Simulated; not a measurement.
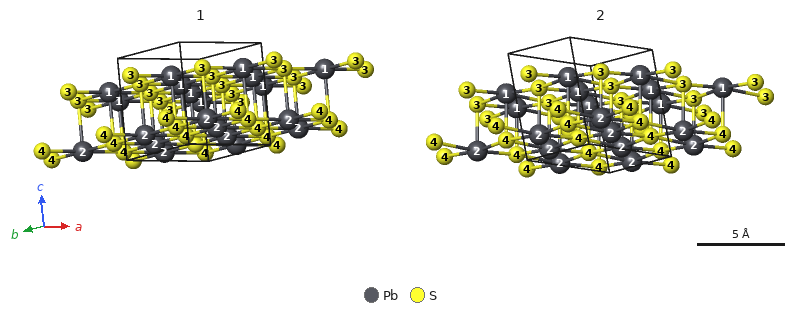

Two geometries of a crystal of PbS (set up in C2/m), drawn at one scale. One is the start of a relaxation, the other its converged end. A ball-and-stick model of the conventional cell (2 times the calculation's cell), repeated 2 × 2 × 1 with one cell outlined, seen from a free direction. Lengths and directions refer to the drawn axes.

Method: DFT PBE+D3(BJ), scalar-relativistic, plane waves, PAW. (plane-wave cutoff 420 eV; k-point mesh 6 × 6 × 4; occupations gaussian; smearing width 0.02 eV; no spin polarisation; cell and atoms relaxed; force threshold 0.02 eV/Å; at most 70 steps)

> Which of the two is the end point?

Structure 1 is the relaxed one. Over 6 accepted moves (7 points after the start) the energy falls by 0.177 eV per cell of the calculation. Largest force component: 0.16 eV/Å at the start, 0.0014 eV/Å at the end. The pressure goes from −0.28 to 0.00 GPa. At 1 point the geometry stayed and the basis and grid were re-selected for the new cell (energy shift of 0.4 meV per cell of the calculation at most each time). The largest moves relative to the cell, 0.42 Å, are those of S3 and S4. S3 goes along [−3 0 2]. By element the largest moves are S 0.42 Å, Pb 0.27 Å. Cell: a 5.949 → 5.929 Å (−0.3 %), b 5.905 → 5.930 Å (+0.4 %), c 6.259 → 5.949 Å (−5.0 %), β 102.8° → 90.1°. Volume −2.5 %. Near-neighbour distances that change, for instance: Pb1–S4 3.638 → 2.972 Å, Pb1–S4 (another image) 2.736 → 2.976 Å, Pb1–S3 3.114 → 2.965 Å, Pb1–S3 (another image) 2.842 → 2.964 Å. New near contacts form: Pb1–S4 (3.64 → 2.97 Å), Pb2–S3 (3.64 → 2.97 Å). Among the angles between lasting bonds that change: Pb2–S4–Pb2 172.4° → 180.0°, S4–Pb2–S4 172.4° → 180.0°, Pb2–S4–Pb2 174.5° → 180.0°. The space group (tolerance 0.01 Å) goes from C2/m (No. 12) to I4/mmm (No. 139).

Cost: the PBE+D3(BJ) cell relaxation behind this (4 atoms in its input) took 24 s (wall time) on 2 threads of Arm Neoverse V2, with a peak memory of 0.43 GiB. The command was `dft run input.yaml --threads 2 --pin off --max-ram 5120MiB --backend cpu --events-out ev --progress --plain --runs-dir out`. The host was shared with other jobs. The program was a development build.
